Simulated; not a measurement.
WO$_{3}$

The calculation's input:

```
crystal:
  lattice:
    - [3.80620475, 0.0, 0.0]
    - [0.0, 3.80620475, 0.0]
    - [0.0, 0.0, 3.80620475]
  atoms:
    - { symbol: W, position: [0.0, 0.0, 0.0] }
    - { symbol: O, position: [0.5, 0.0, 0.0] }
    - { symbol: O, position: [0.0, 0.5, 0.0] }
    - { symbol: O, position: [0.0, 0.0, 0.5] }
hamiltonian:
  xc: pbesol
  pseudopotentials: { kind: paw }
kpoints:
  mp_grid: { grid: [7, 7, 7] }
scf:
  occupations: { method: fermi_dirac, width: 0.05 }
output:
  forces: true
  stress: true
  eigenvalues: true
  write_density: true
  write_potential: true
  elf: true
  volumetric_format: npy
```

Command:

```sh
dft run input.yaml --threads 2 --pin off --max-ram 5632MiB --backend cpu --events-out ev --progress --plain --runs-dir out
```

Below, planes, directions and counts refer to the conventional cell (a = 3.81 Å, b = 3.81 Å, c = 3.81 Å, α = 90.00°, β = 90.00°, γ = 90.00°).

Space group Pm-3m; a structure from a database of computed crystals, not necessarily the ambient phase.

Theory: Kohn-Sham DFT of a periodic cell, PBEsol, built-in PAW.

What can the converged valence pseudo-density and electron localisation function tell about the bonding?

W–O (1.90 Å): the density is about 1.1 e/Å³ at the midpoint; the ELF peaks at about 0.80 in the valence shell of O, 0.5 Å from its nucleus, and drops to about 0.25 between the two atoms.

Metal or insulator at this level of theory?

It is gapped, with a Kohn–Sham gap of 0.64 eV on the k-point mesh, an upper bound to the gap of this method.

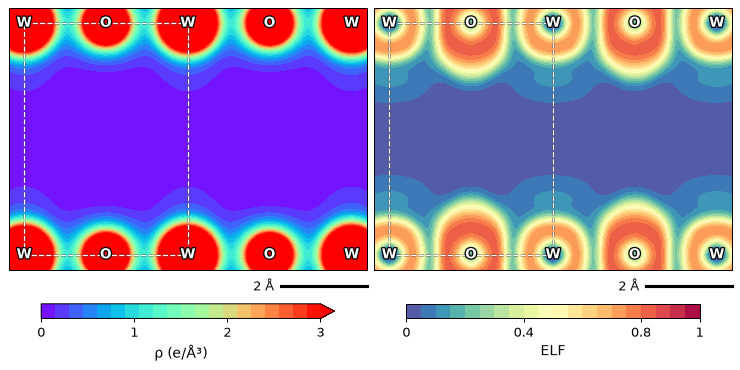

Computed valence pseudo-density and electron localisation function on the (011) plane of the conventional cell, in this order. 

The density is the valence pseudo-density of a PAW calculation; it isn't the true density close to the nuclei.
